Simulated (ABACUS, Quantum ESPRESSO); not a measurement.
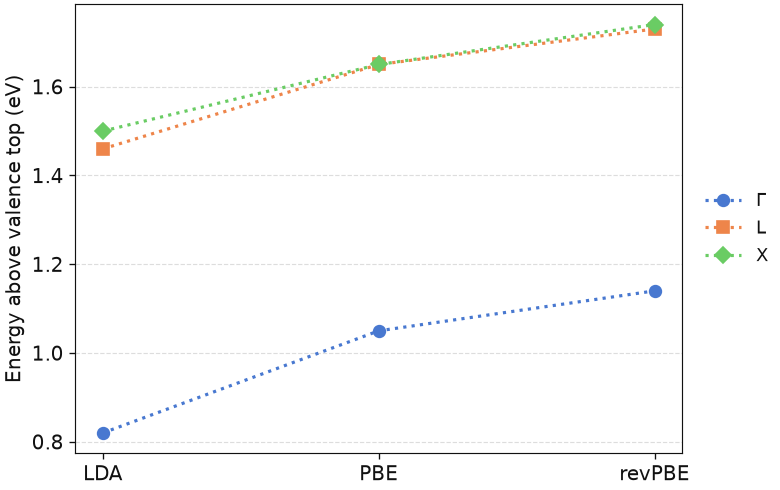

Lowest conduction level at each named k point, counted from the valence-band top at Γ, by several methods on one cell of zincblende InP, space group F-43m, 2 atoms in the primitive cell; cubic a = 5.741 Å. All runs are without spin-orbit coupling and carry no moments. The cell is at 9 GPa in PBE.

Q: How do the methods rank at Γ?

A: From low to high: LDA 0.82, PBE 1.05, revPBE 1.14 eV.

Q: Do the methods agree on which of these conduction levels is lowest?

A: Yes: all put it at Γ.

```csv
method,program,Γ (eV),L (eV),X (eV)
LDA,Quantum ESPRESSO,0.82,1.46,1.50
PBE,ABACUS,1.05,1.65,1.65
revPBE,ABACUS,1.14,1.73,1.74
```

Settings. LDA: PseudoDojo 0.4.1 SR LDA standard, 8×8×8 k mesh, 952 eV cutoff, Fermi-Dirac smearing of 0.05 eV (Quantum ESPRESSO). PBE: PseudoDojo NC SR 0.4.1 PBE standard, 8×8×8 k mesh, 966 eV cutoff, Fermi-Dirac smearing of 0.05 eV (ABACUS 3.10.1). revPBE: PseudoDojo NC SR 0.4.1 PBE standard, 6×6×6 k mesh, 966 eV cutoff, Fermi-Dirac smearing of 0.05 eV (ABACUS).

These are three of the 16 methods that were run on this cell. The runs come from different programs and meshes, which adds differences of its own. Spin-orbit coupling is left out, which matters for In. LDA, GGA and most meta-GGA functionals understate gaps. revPBE: the potentials were made for another functional.

Wall times with 2 atoms in the input: LDA single point in Quantum ESPRESSO, 31 s on one thread of Intel Xeon Platinum 8259CL (Skylake/Cascade Lake). The hosts were shared, so the times are rough. Quantum ESPRESSO was version 7.5.
